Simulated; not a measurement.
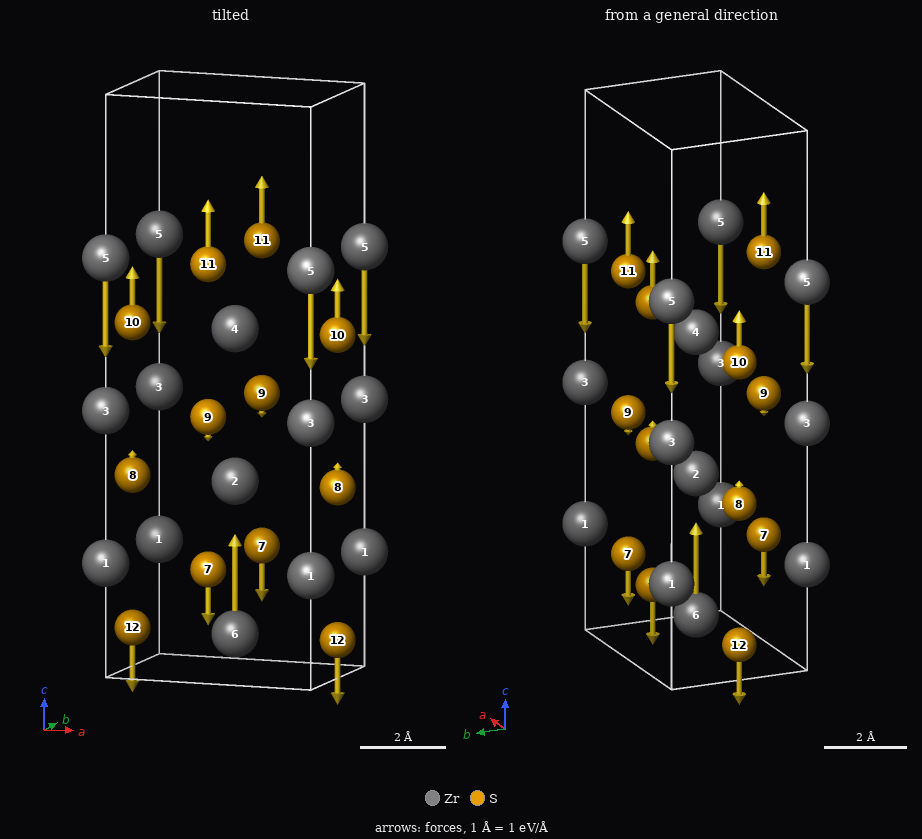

Spheres-only representation of a periodic structure, projected slightly off an axis and from a general direction. The lines enclose the simulation cell; boundary atoms appear with their images. The arrows are the computed forces on the atoms.

System: ZrS. Setup: unnamed code, DFT PBEsol, scalar-relativistic, plane waves, PAW; an energy cutoff of 420 eV, a 12×16×6 k-point grid, Gaussian smearing of 0.15 eV, no spin polarisation.

Could this be the end point of a relaxation?

No. The atoms still feel forces of up to about 1.9 eV/Å, far above a usual threshold of 0.01 to 0.03 eV/Å.

Which atom carries the strongest force?

Zr5 and Zr6, about 1.9 eV/Å.

Starting structure: a structure as deposited in the Crystallography Open Database. The crystal was then opened or pressed together across a cut. An electronic-structure calculation with the program was run on it.

The PBEsol single point behind this (12 atoms in its input) took 64 s (wall time) on 2 threads of Intel Xeon 6975P-C (Granite Rapids), with a peak memory of 2.6 GiB. The host was shared with other jobs. The program was a development build.
